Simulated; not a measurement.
FeO

The calculation's input:

```
crystal:
  lattice:
    - [-1.602103413, 1.602103413, 2.08339225]
    - [1.602103413, -1.602103413, 2.08339225]
    - [1.602103413, 1.602103413, -2.08339225]
  atoms:
    - { symbol: Fe, position: [0.0, 0.0, 0.0], spin: 3.0 }
    - { symbol: O, position: [0.5, 0.5, 0.0] }
hamiltonian:
  xc: pbesol
  pseudopotentials: { kind: paw }
magnetization:
  spin_polarized: true
kpoints:
  mp_grid: { grid: [12, 12, 12] }
  band_path:
    path:
      - [[0.0, 0.0, 0.0], [0.0, 0.0, 0.5], [-0.2956711885, 0.2956711885, 0.5], [-0.3978355942, 0.3978355942, 0.3978355942], [0.0, 0.0, 0.0], [0.5, 0.5, -0.5], [0.3978355942, 0.6021644058, -0.3978355942], [0.0, 0.5, 0.0], [0.25, 0.25, 0.25], [0.5, 0.5, -0.2956711885], [0.5, 0.5, -0.5]]
      - [[0.0, 0.0, 0.5], [0.25, 0.25, 0.25]]
    npoints: 14
scf:
  occupations: { method: fermi_dirac, width: 0.05 }
  n_extra_bands: 6
output:
  forces: true
  stress: true
  eigenvalues: true
  fatbands: true
  write_density: true
  write_potential: true
  elf: true
  volumetric_format: npy
```

Command:

```sh
dft run input.yaml --threads 2 --pin off --max-ram 5632MiB --backend cpu --events-out ev --progress --plain --runs-dir out
```

Below, planes, directions and counts refer to the conventional cell (a = 3.20 Å, b = 3.20 Å, c = 4.17 Å, α = 90.00°, β = 90.00°, γ = 90.00°).

Space group I4/mmm; a structure from a database of computed crystals, not necessarily the ambient phase; computed pressure about −16 GPa in this cell; spin-polarised.

Level of theory: Kohn-Sham DFT of a periodic cell, PBEsol, built-in PAW.

The density is the valence pseudo-density of a PAW calculation; it isn't the true density close to the nuclei.

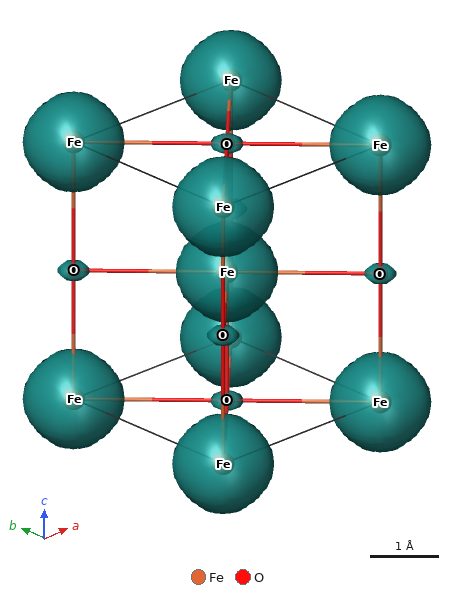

Figure 1. Isosurfaces of the spin density (up minus down) at +0.5 (teal) and −0.5 e/Å³ (pink), seen at an oblique angle. Sticks mark near contacts.

**Where is the spin, and how is it ordered?**

The spin density sits on Fe: +3.4 μB (×2) in one cell of 4 atoms, with smaller moments on O (up to +0.31 μB): parallel moments, as they must be, since the calculation's own cell holds one magnetic site. The cell of the calculation (2 atoms) carries 4.0 μB of net spin moment. Only one sign reaches the isovalue.

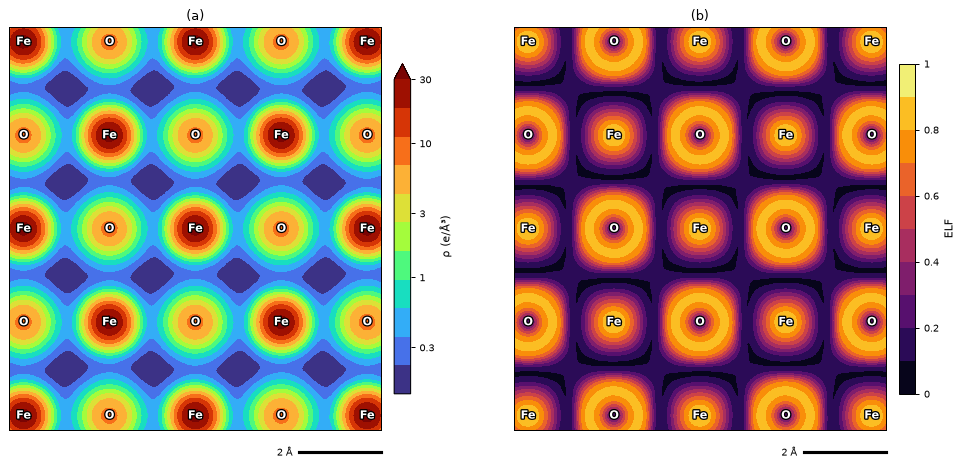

Figure 2. (a) valence electron density; (b) ELF on the (11̄0) plane of the conventional cell.

**What does the map show?**

- Atoms in the plane: Fe and O.
- Fe–O (2.08 Å): the density is about 0.48 e/Å³ at the midpoint; the ELF peaks at about 0.80 in the valence shell of O, 0.6 Å from its nucleus, and is about 0.15 at the midpoint (no localised pair shows between them).
- Fe–O (2.27 Å): the density is about 0.32 e/Å³ at the midpoint; the ELF peaks at about 0.80 in the valence shell of O, 0.6 Å from its nucleus, and is about 0.15 at the midpoint (no shared electron pair shows on this line).
- Between the atoms the lowest density in this plane is 0.14 e/Å³.
- The features right at Fe lie inside the PAW spheres, where the map follows smoothed inner orbitals and isn't to be read closely.

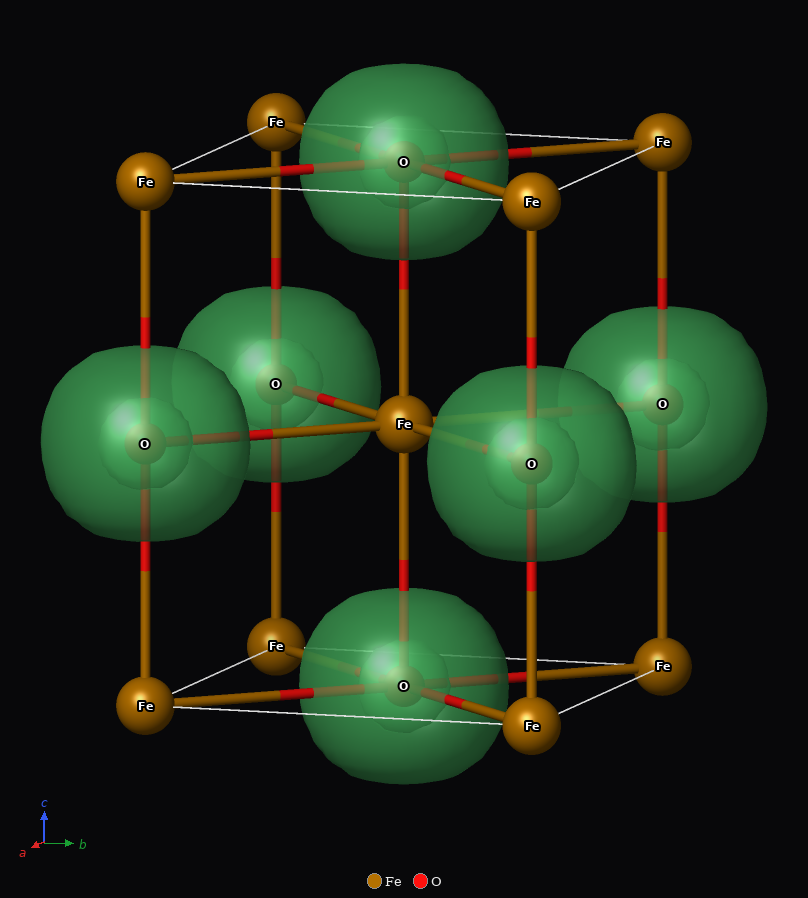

Figure 3. Isosurface of the ELF at 0.7 (green), seen slightly off an axis. Core shells and regions of very low density are left out. Sticks mark near contacts.

**Describe the localisation domains.**

At this value the surface marks out two regions wrapped around O (the valence shell of each), counted in one cell of 4 atoms. Regions shared between cells count once.

**Does the calculation make it a metal, or give it a gap?**

It has no gap at the Fermi level in this calculation; for some compounds with open d or f shells that is a failure of the functional, or of the magnetic order tried, and not a property.
